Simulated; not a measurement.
Structure data:

```yaml
crystal:
  lattice:
    - [5.41634, 0.00000, 0.00000]
    - [-2.70817, 4.69069, 0.00000]
    - [0.00000, 0.00000, 20.42242]
  atoms:
    - { symbol: Rh, position: [0.33333, 0.16667, 0.39465] }
    - { symbol: Rh, position: [0.33333, 0.66667, 0.39465] }
    - { symbol: Rh, position: [0.83333, 0.16667, 0.39465] }
    - { symbol: Rh, position: [0.83333, 0.66667, 0.39465] }
    - { symbol: Rh, position: [0.66667, 0.33333, 0.50001] }
    - { symbol: Rh, position: [0.66667, 0.83333, 0.50001] }
    - { symbol: Rh, position: [0.16667, 0.33333, 0.50001] }
    - { symbol: Rh, position: [0.16667, 0.83333, 0.50001] }
    - { symbol: Rh, position: [0.00000, 0.50000, 0.60535] }
    - { symbol: Rh, position: [0.00000, 0.00000, 0.60535] }
    - { symbol: Rh, position: [0.50000, 0.50000, 0.60535] }
    - { symbol: Rh, position: [0.50000, 0.00000, 0.60535] }
```

**Characterise the structure given above.**

The element is rhodium. The cell holds twelve atoms. Rh takes two kinds of site: eight a cell with nine Rh at 2.66 to 2.71 Å; four a cell with twelve Rh in a cuboctahedral arrangement at 2.66 to 2.71 Å. The bonds build Rh layers parallel to (001).

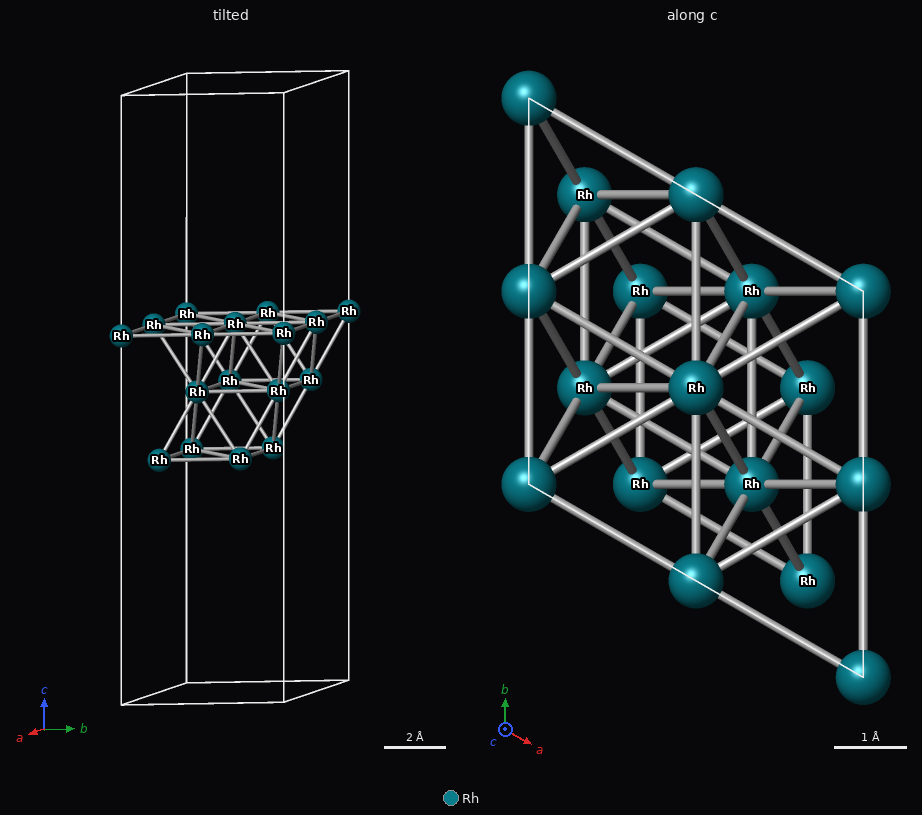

Shown here is a ball-and-stick view of the crystal, taken slightly off an axis and along the c axis. The lines enclose the simulation cell; boundary atoms appear with their images.

The model was built from a structure as deposited in the Crystallography Open Database, from which, or from its relaxed cell, a slab was cut. The atoms were relaxed in a fixed cell with the program, DFT PBE, scalar-relativistic, plane waves, PAW, but for four held in place.

Cost: a run of the PBE relaxation behind this (12 atoms in its input) took 34 s (wall time) on 4 threads of Arm Neoverse V2, with a peak memory of 1.2 GiB. The command was `dft run input.yaml --threads 4 --pin off --max-ram 12288MiB --backend cpu --events-out ev --progress --plain --runs-dir out`. The host was shared, so the time is rough. The program was a development build.
